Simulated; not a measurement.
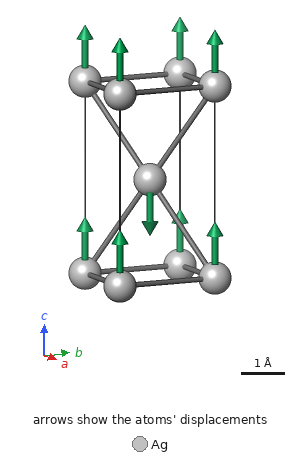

Lattice vibrations of crystalline Ag, space group Im-3m (No. 229), at the zone centre of a doubled cell. The levels lie at 25i, 116, 179 cm⁻¹. One mode is drawn. The green arrows are the displacements of the atoms (eigenvector over the root of the mass), of arbitrary overall length and sign. A ball-and-stick model of the cell of the calculation, seen slightly off an axis.

All numbers below come from DFT PBEsol, scalar-relativistic, plane waves, PAW. Settings: plane-wave cutoff 420 eV; k-point mesh 22 × 22 × 14; occupations gaussian; smearing width 0.15 eV; no spin polarisation.

Q: Which of these frequencies is the drawn mode's?

A: The level at 179 cm⁻¹. This is a non-degenerate mode, the highest level (1 lower level is imaginary, so the structure is unstable) (the three translations aside). All motion is along c of the drawn cell; atoms of one kind move against one another, with no net shift of their sublattice. It changes sign from one half of the doubled cell to the other: it belongs to the zone boundary, q = (0, 0, 1/2) in the reciprocal vectors of the undoubled cell.

Time and hardware: the PBEsol phonon run behind this needed 52 s on 2 threads of Intel Xeon 6975P-C (Granite Rapids), with a peak memory of 1.7 GiB. Launch command: `dft run input.yaml --threads 2 --pin off --max-ram 5120MiB --backend cpu --events-out ev --progress --plain --runs-dir out`. The host was shared, and the program was a development build.
